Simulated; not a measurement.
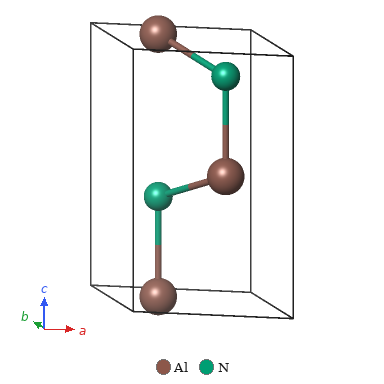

System: AlN, space group P6_3mc (No. 186). The picture shows the conventional cell.

Input file:
```
crystal:
  lattice:
    - [3.1302469247, 0.0, 0.0]
    - [-1.5651234623, 2.7108733569, 0.0]
    - [0.0, 0.0, 5.0179926667]
  atoms:
    - { symbol: Al, position: [0.3333333333, 0.6666666667, -0.000770795] }
    - { symbol: Al, position: [0.6666666667, 0.3333333333, 0.499229205] }
    - { symbol: "N", position: [0.3333333333, 0.6666666667, 0.380770795] }
    - { symbol: "N", position: [0.6666666667, 0.3333333333, 0.880770795] }
basis:
  ecutwfc: 420
kpoints:
  mp_grid: { grid: [12, 12, 6] }
hamiltonian:
  xc: pbe
scf:
  occupations: { method: fixed }
output:
  eigenvalues: true
phonons:
  method: dfpt
  dielectric: true
  rigid_motions: translations
  raman: true
  eigenvectors: true
```

Command:
```bash
dft run input.yaml --threads 1 --pin off --max-ram 3072MiB --backend cpu --events-out ev --progress --plain --runs-dir out
```

How it was computed, with an electronic-structure code: static Raman activity and infrared intensity of zone-centre phonons of an insulator with atoms at rest in the given cell, summed over the level, zero field, imaginary frequencies are negative; plane waves with PAW datasets. Level: PBE, no spin polarisation.

- wave cutoff: 420 eV
- k mesh: 12×12×6
- occupations: fixed
- pressure: 0 GPa

Predict the infrared and Raman spectrum of the zone-centre phonons.

The strongest infrared line is at 647.8 cm⁻¹, followed by 593.6 (57 % of it). The strongest Raman line is at 593.6 cm⁻¹, followed by 635.0 (90 % of it) and 647.8 (47 % of it). Two levels are active in both spectra, which rules out an inversion centre.

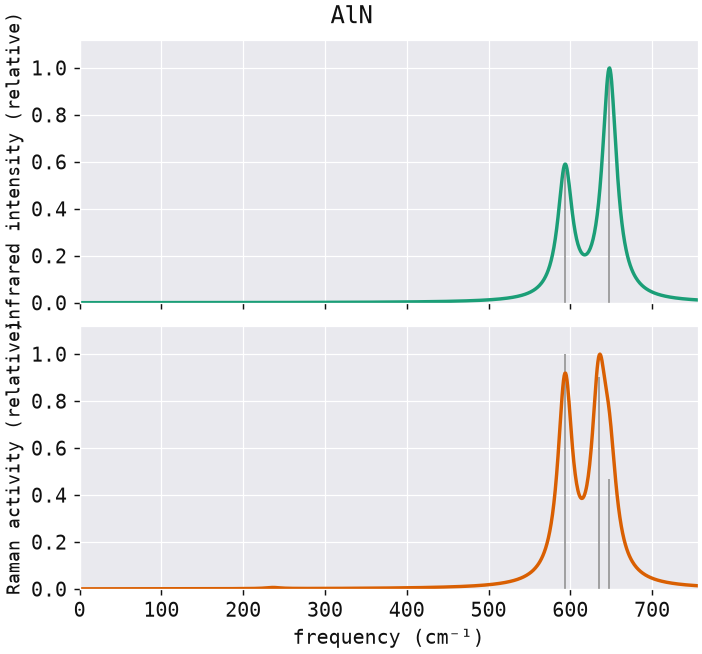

Lines are broadened by Lorentzians of 22 cm⁻¹ full width; each panel is scaled to its strongest line. These are zero-field (TO) frequencies; inactive modes don't show.

Cost: the PBE phonon run behind this took 5 min (wall time) on one thread of Arm Neoverse V2, with a peak memory of 1.1 GiB. The host was shared, and the program was a development build.
